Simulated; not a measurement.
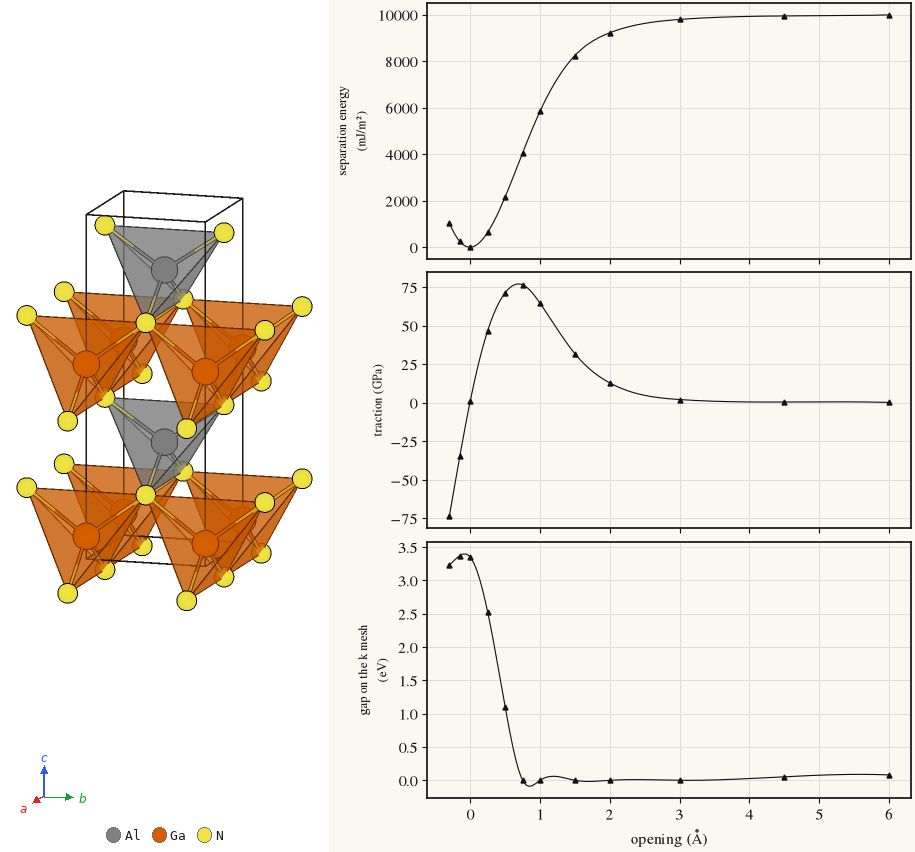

**Figure.** Separation energy, traction and gap on the k mesh against opening for AlGaN₂, space group P-4m2 (No. 115). The cell is drawn beside the plot.

The energy levels off at about 9990 mJ/m², the work of separating the two rigid halves, or 5000 mJ/m² for each new face on average. The energy rises on both sides of the starting structure, which is therefore the lowest of these points. The separation energy is 1059.5 mJ/m² at opening −0.30 Å and 9992.6 mJ/m² at 6.00 Å; the lowest computed point is at opening 0.00 Å (0.0 mJ/m²). The traction goes from −74 GPa at opening −0.30 Å to 0 GPa at 6.00 Å, not monotonically, with a high of 77 GPa at 0.75 Å. The gap on the k mesh is closed at 5 of the 12 points and is largest, 3.373 eV, at −0.15 Å.

Method: rigid opening of a crystal across a plane by lengthening cell vector c along the normal, one cut a cell, unrelaxed, by plane-wave density functional theory with PAW datasets, free energies less that of the undisturbed cell; scalar-relativistic. Level: r2SCAN, no spin polarisation.

| setting | value |
| --- | --- |
| wave cutoff | 500 eV |
| k mesh | 7×7×3 |
| occupations | Gaussian |
| smearing width | 0.05 eV |
| k shift | (0, 0, 0) (mesh steps) |
| start | as given |
| height of the cut | 0 (fraction of cell vector c) |

Starting cell:
```
CELL_PARAMETERS angstrom
-3.14088 0.00000 0.00000
0.00000 -3.14088 0.00000
0.00000 0.00000 8.84768
ATOMIC_POSITIONS crystal
Al 0.50000 0.50000 0.81545
Al 0.50000 0.50000 0.31545
Ga 0.00000 0.00000 0.56545
Ga 0.00000 0.00000 0.06545
N 0.50000 0.00000 0.93458
N 0.50000 0.00000 0.43458
N 0.00000 0.50000 0.69632
N 0.00000 0.50000 0.19632
```

Keep in mind: gap closes along the scan on a mesh chosen for the insulator; no spin polarisation, a magnetic state may lie lower; odd k mesh can miss points on the zone edge; reference crystal is not relaxed.

Cost: 12 of the runs behind this (r2SCAN single point; inputs of 8 atoms) took 8.1 to 23 s of wall time each (median 14 s), on 2 threads of Arm Neoverse V2. Launch command: `dft run input.yaml --threads 2 --pin off --max-ram 5120MiB --backend cpu --events-out ev --progress --plain --runs-dir out`. The hosts were shared, and the program was a development build.
